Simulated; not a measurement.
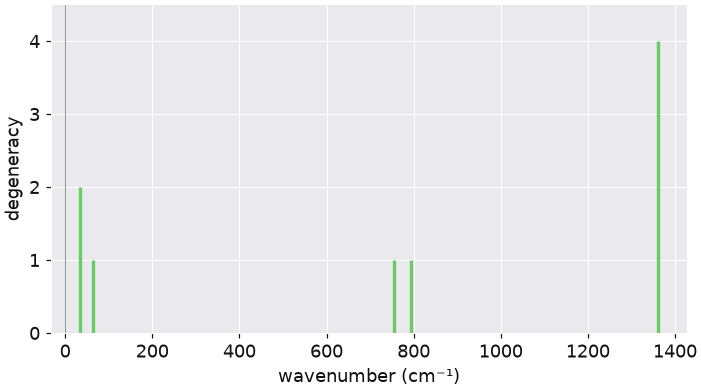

The figure shows the zone-centre optical phonon frequencies (the three acoustic modes are left out).

How it was computed, with an electronic-structure code: harmonic phonon frequencies at the zone centre with atoms at rest in the given cell, without the long-range term of polar modes, the three translations left out, imaginary frequencies are negative; plane waves with PAW datasets, Γ-centred k mesh. Level: PBEsol, no spin polarisation.

**For which of these solids was it computed?**
A. BN, P6_3/mmc (No. 194), 9.5 Å³/atom
B. SrSnP, P4/nmm (No. 129), 27.7 Å³/atom
C. ZrSe₂, P-3m1 (No. 164), 24.6 Å³/atom

A, BN: modes from 33.4 to 1362.0 cm⁻¹. The others give: SrSnP, modes from 48.3 to 344.4 cm⁻¹; ZrSe₂, modes from 106.6 to 246.6 cm⁻¹.

For SrSnP, limits of the calculation: metal sensitive to the k mesh.

For ZrSe₂, limits of the calculation: a crossing between the sampled k points may be missed.

Time and hardware: 3 timed runs behind this (PBEsol phonon) took 2.1 to 6.6 min of wall time each, on 1 to 2 threads of Arm Neoverse V2. The hosts were shared, so the times are rough. The program was a development build.
